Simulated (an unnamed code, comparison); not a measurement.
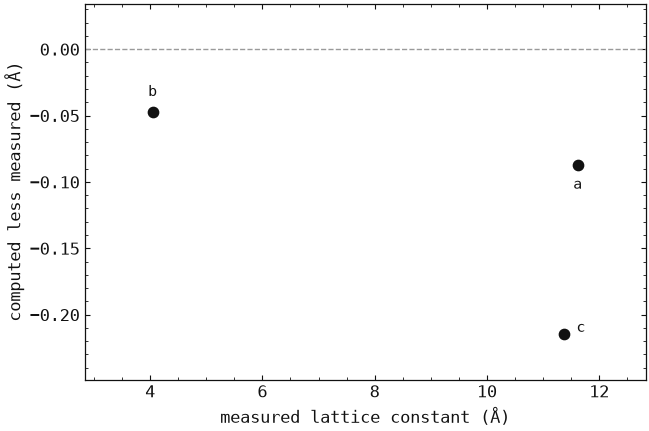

The figure shows the comparison of calculated and measured values of the lattice constant for CuPbBiS₃ (orthorhombic aikinite), space group Pnma (No. 62). The deviations are plotted against the measured values.

Computed with the unnamed code: density functional and related methods for the ideal system with static nuclei, beside a published experiment.

| setting | value |
| --- | --- |
| measurement temperature | 300 K |
| method | PBEsol |
| wave cutoff | 420 eV |
| k mesh | 4x10x4 |

The measurement: neutron powder diffraction, Rietveld; powder.

> How well does the calculation follow the measurement?

The mean deviation, computed less measured, is −0.12 Å and the mean absolute deviation 0.12 Å; every computed value is too low.

> Which value is missed most?

The largest miss is that of c: 11.16 computed against 11.37 Å measured.

Keep in mind: about the measurement of a: sample contains about 1 wt% PbS; same lattice constant in the same Pnma setting; measured at 300 K, computed for static nuclei; about the measurement of b: sample contains about 1 wt% PbS; same lattice constant in the same Pnma setting; measured at 300 K, computed for static nuclei; about the measurement of c: sample contains about 1 wt% PbS; same lattice constant in the same Pnma setting; measured at 300 K, computed for static nuclei.

Notes kept with the whole set of runs made for this paper; some concern runs or levels that aren't shown here:
- Cells, moduli and phonons were computed without spin-orbit coupling.
- The runs used are flagged as follows: distances lie near a switch of the dispersion term's coordination counting (PBE+D3(BJ) relax on 4×8×4, PBE+D3(BJ) relax on 4×10×4).

Timing: 7 of the runs behind this (unnamed code; inputs of 24 atoms) took 7.4 s to 16 min of wall time each (median 7.4 min), on 8 threads of AMD EPYC 7R43 (Zen 3) or Intel Xeon 6975P-C (Granite Rapids). For example: PBE+D3(BJ) single point, 7.4 s; PBE+D3(BJ) cell relaxation (2 runs), 77 s to 4.6 min each; PBEsol cell relaxation, 7.9 min; PBE cell relaxation, 9.2 min. This isn't a like-for-like benchmark. The hosts were shared, and the unnamed code was a development build.
